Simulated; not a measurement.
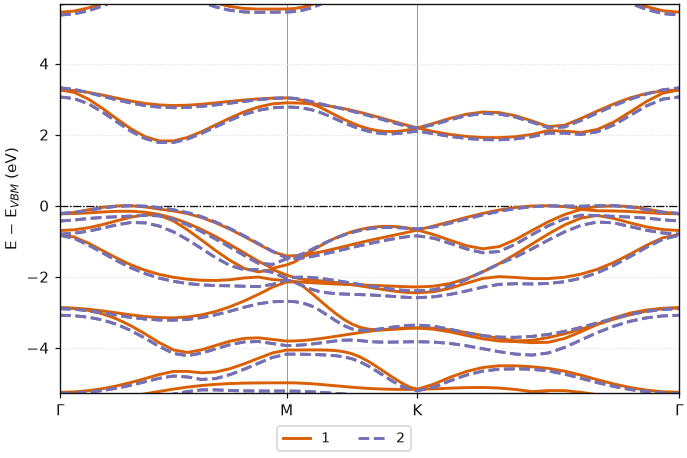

Band structures of PtS2 (slab), 3 atoms in the cell, by two methods on the same cell. Each is counted from its own valence-band top.

Which curve is which? The methods: PBE+D3(BJ), PBE+D3(BJ)+SOC.

1 is PBE+D3(BJ); 2 is PBE+D3(BJ)+SOC. PBE+D3(BJ) gives a gap of 1.82 eV along the path and PBE+D3(BJ)+SOC gives a gap of 1.78 eV along the path. Spin-orbit coupling splits levels that are degenerate without it.

Settings. PBE+D3(BJ): DFT PBE+D3(BJ), scalar-relativistic, plane waves, PAW, no spin polarisation, 9×9×1 k mesh, 420 eV cutoff, Gaussian smearing of 0.02 eV. PBE+D3(BJ)+SOC: DFT PBE+D3(BJ), spin-orbit coupling, plane waves, PAW, 9×9×1 k mesh, 420 eV cutoff, Gaussian smearing of 0.02 eV.

Timing: of two timed runs behind this (inputs of 3 atoms), the shorter took 15 s of wall time and the longer 29 s, on 2 threads of Intel Xeon 6975P-C (Granite Rapids). The hosts were shared with other jobs. The program was a development build.
